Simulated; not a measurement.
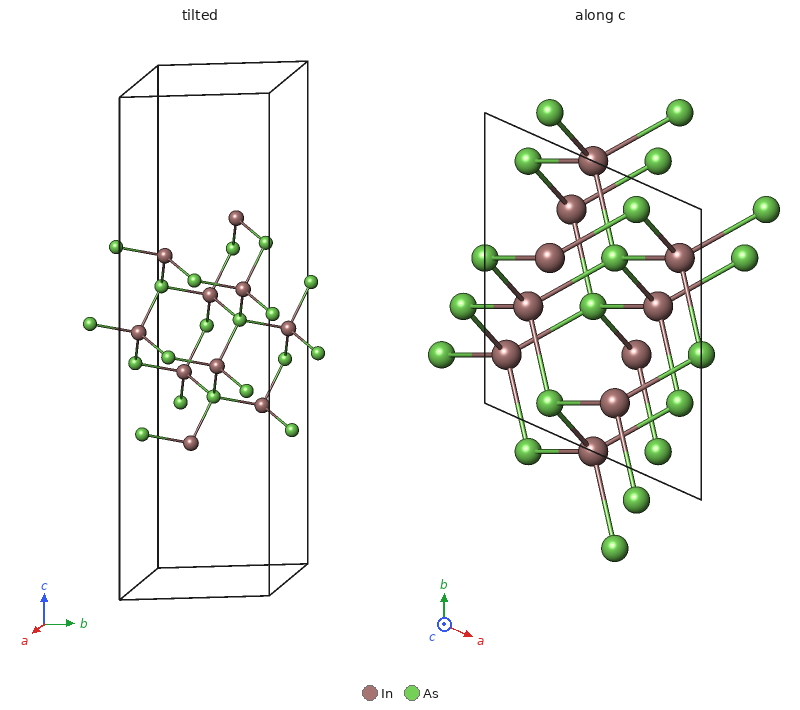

Ball-and-stick representation of a periodic structure, projected slightly off an axis and along the c axis. The simulation cell is outlined; an atom on or near a face, edge or corner is repeated at each equivalent position. A few atoms beyond the faces are included.

Formula: In9As8. The cell has 17 atoms, namely 9 In, 8 As. Within bonding distance, the neighbour counts come to In 2 to 4 (mean 3.3) and As 3 to 4 (mean 3.8). The contacts within bonding distance build In9As8 layers parallel to (001).

The cell started as a structure based on an entry of the Crystallography Open Database, from which, or from its relaxed cell, a slab was cut. Earlier steps of the study may have refined or changed the cell and positions. It was run through an electronic-structure code as a DFT input.

Run time: the PBEsol single point behind this (17 atoms in its input) took 3.7 min (wall time) on 2 threads of Arm Neoverse V2, with a peak memory of 2.9 GiB. The host was shared, and the program was a development build.
